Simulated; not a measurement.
System: WS$_{2}$.

The calculation's input:

```
crystal:
  lattice:
    - [3.1829541699, 0.0, 0.0]
    - [-1.591477085, 2.7565191702, 0.0]
    - [0.0, 0.0, 28.53221786]
  atoms:
    - { symbol: W, position: [0.66666667, 0.33333333, 0.65928643] }
    - { symbol: W, position: [0.33333333, 0.66666667, 0.88553378] }
    - { symbol: W, position: [0.33333333, 0.66666667, 0.43436168] }
    - { symbol: S, position: [0.66666667, 0.33333333, 0.94018573] }
    - { symbol: S, position: [0.66666667, 0.33333333, 0.48903042] }
    - { symbol: S, position: [0.33333333, 0.66666667, 0.71395221] }
    - { symbol: S, position: [0.66666667, 0.33333333, 0.83084828] }
    - { symbol: S, position: [0.66666667, 0.33333333, 0.37971025] }
    - { symbol: S, position: [0.33333333, 0.66666667, 0.60462521] }
basis:
  ecutwfc: 420
kpoints:
  mp_grid: { grid: [12, 12, 1] }
hamiltonian:
  xc: pbe
  dispersion: d3bj
scf:
  occupations: { method: gaussian, width: 0.02 }
output:
  forces: true
  stress: true
  eigenvalues: true
  write_density: true
  write_potential: true
  elf: true
  volumetric_format: npy
relax:
  adjacent_minimum: "off"
  f_tol: 0.005
  max_steps: 80
  cell: { stress_tol: 0.05 }
```

Run with:

```sh
dft run input.yaml --threads 4 --pin off --max-ram 10240MiB --backend cpu --events-out ev --progress --plain --runs-dir out
```

Below, planes, directions and counts refer to the conventional cell (a = 3.15 Å, b = 3.15 Å, c = 18.81 Å, α = 90.00°, β = 90.00°, γ = 120.00°).

The fields are those of the run's last geometry, not of the input's.

Space group P-6m2; a cell that goes back to a database of computed crystals (as listed there, or changed since), not necessarily the ambient phase.

Level of theory: DFT PBE+D3(BJ), scalar-relativistic, plane waves, PAW.

> What will maps of the valence pseudo-density and electron localisation function show?

W–S (2.41 Å): ρ at the midpoint is about 0.63 e/Å³; the ELF peaks at about 0.85 in the valence shell of S, 0.8 Å from its nucleus, and is about 0.50 at the midpoint.

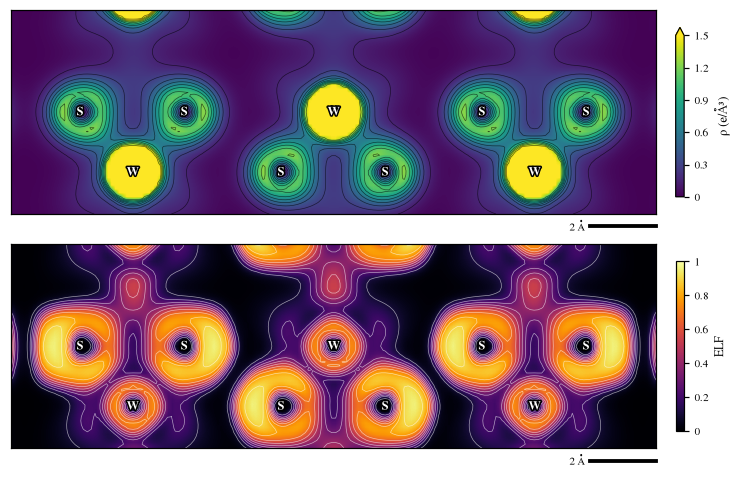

Computed valence pseudo-density and electron localisation function on the (110) plane of the conventional cell, in this order. 

The density is the valence pseudo-density of a PAW calculation; it isn't the true density close to the nuclei.

A run of the PBE+D3(BJ) cell relaxation behind this (9 atoms in its input) took 3.5 min of wall time on 4 threads of Arm Neoverse V1, with a peak memory of 0.71 GiB. The host was shared, and the program was a development build.
